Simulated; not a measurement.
Consider AlCl₃.

The calculation's input:

```
crystal:
  lattice:
    - [2.957, -5.117, 0.0]
    - [2.957, 5.117, 0.0]
    - [-1.92533, 0.0, 5.83875]
  atoms:
    - { symbol: Al, position: [0.8338, 0.1662, 0.0] }
    - { symbol: Al, position: [0.1662, 0.8338, 0.0] }
    - { symbol: Cl, position: [0.06951, 0.42689, 0.7752] }
    - { symbol: Cl, position: [0.57311, 0.93049, 0.2248] }
    - { symbol: Cl, position: [0.93049, 0.57311, 0.2248] }
    - { symbol: Cl, position: [0.42689, 0.06951, 0.7752] }
    - { symbol: Cl, position: [0.2147, 0.2147, 0.2263] }
    - { symbol: Cl, position: [0.7853, 0.7853, 0.7737] }
basis:
  ecutwfc: 420
kpoints:
  mp_grid: { grid: [6, 6, 4] }
hamiltonian:
  xc: pbe
scf:
  occupations: { method: gaussian, width: 0.02 }
output:
  forces: true
  stress: true
  eigenvalues: true
  write_density: true
  write_potential: true
  elf: true
  volumetric_format: npy
relax:
  adjacent_minimum: "off"
  f_tol: 0.005
  max_steps: 80
  cell: { stress_tol: 0.05 }
```

Launched as:

```sh
dft run input.yaml --threads 1 --pin off --max-ram 2560MiB --backend cpu --events-out ev --progress --plain --runs-dir out
```

Below, planes, directions and counts refer to the conventional cell (a = 6.03 Å, b = 10.44 Å, c = 7.06 Å, α = 90.00°, β = 105.98°, γ = 90.00°).

The fields are those of the run's last geometry, not of the input's.

Space group C2/m.

These are results of DFT PBE, scalar-relativistic, plane waves, PAW, not measurements.

Question: What will maps of the valence pseudo-density and electron localisation function show?

Answer: Al–Cl (2.35 Å): ρ at the midpoint is about 0.49 e/Å³; the ELF peaks at about 0.90 in the valence shell of Cl, 0.9 Å from its nucleus, and is about 0.85 at the midpoint.

Question: Metal or insulator at this level of theory?

Answer: It is gapped, with a Kohn–Sham gap of 5.3 eV at the computed k-points, an upper bound to the gap of this method.

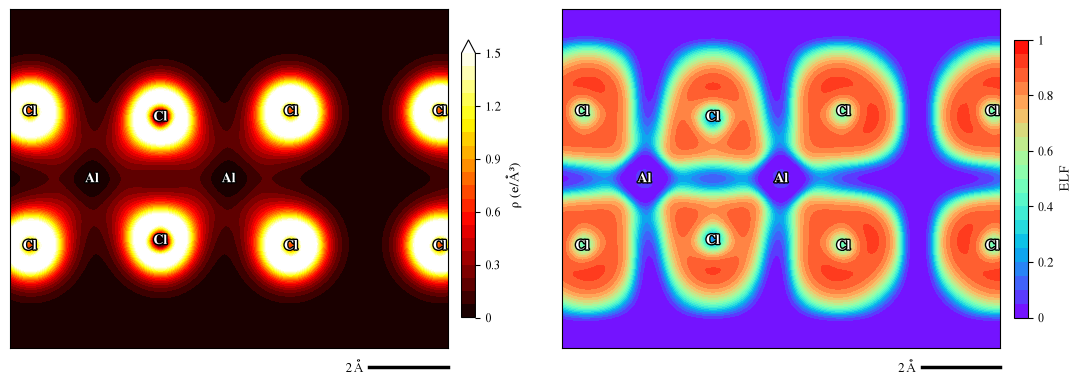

Computed valence pseudo-density and electron localisation function on the (101̄) plane of the conventional cell, in this order. 

In a PAW calculation such maps are meaningful between the atoms, not at the nuclei.

Run time: a run of the PBE cell relaxation behind this (8 atoms in its input) needed 3.3 min of wall time on one thread of Intel Xeon Platinum 8488C (Sapphire Rapids), with a peak memory of 0.62 GiB. The host was shared with other jobs. The program was a development build.
